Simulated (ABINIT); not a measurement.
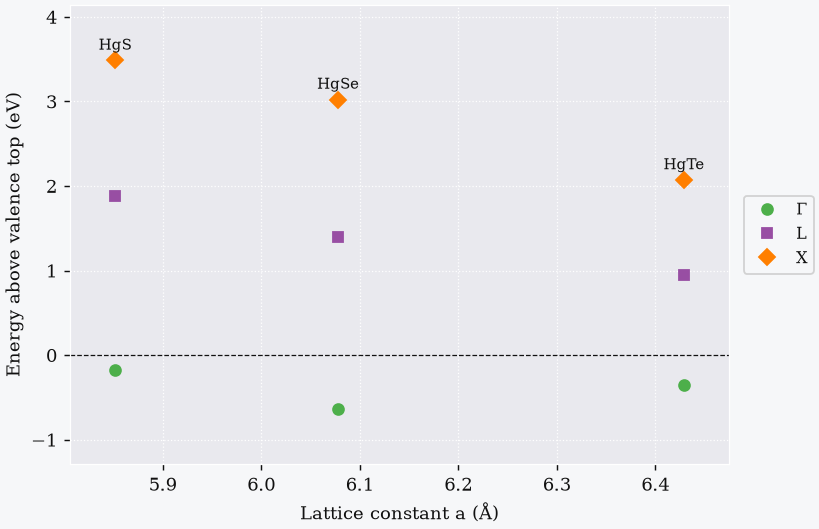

Lowest conduction level at each named k point, counted from the valence-band top at Γ, for three zincblende crystals against the lattice constant, each in its database cell. A negative value at Γ means that the s-like level, then filled, lies under the p-like triplet: the bands are inverted and there is no gap. All by ABINIT with r2SCAN, without spin-orbit coupling, no moments; potentials: JTH PAW PBE v2.0.

How does the value at Γ change from S to Te?

HgS −0.18, HgSe −0.63 and HgTe −0.36 eV: it doesn't move in one direction down the group.

| compound | a (Å) | k mesh | Γ (eV) | L (eV) | X (eV) |
| --- | --- | --- | --- | --- | --- |
| HgS | 5.852 | 10×10×10 | −0.18 | 1.89 | 3.48 |
| HgSe | 6.078 | 6×6×6 | −0.63 | 1.40 | 3.02 |
| HgTe | 6.429 | 6×6×6 | −0.36 | 0.95 | 2.07 |

The PAW data sets were made with another functional. Spin-orbit coupling is left out, which matters for Hg, Te and Se. The usual form of HgS is cinnabar. Whether the bands of zincblende HgS are inverted is disputed; GW and measurements point to a positive gap. The cells aren't all at rest for this functional, so they lie at different pressures.

Run times: 3 timed runs behind this (r2SCAN single point; inputs of 2 atoms) took 83 s to 4.4 min of wall time each, on one thread of Arm Neoverse V1. Launch command: `abinit run.abi > log 2>&1`. The hosts were shared, so the times are rough.
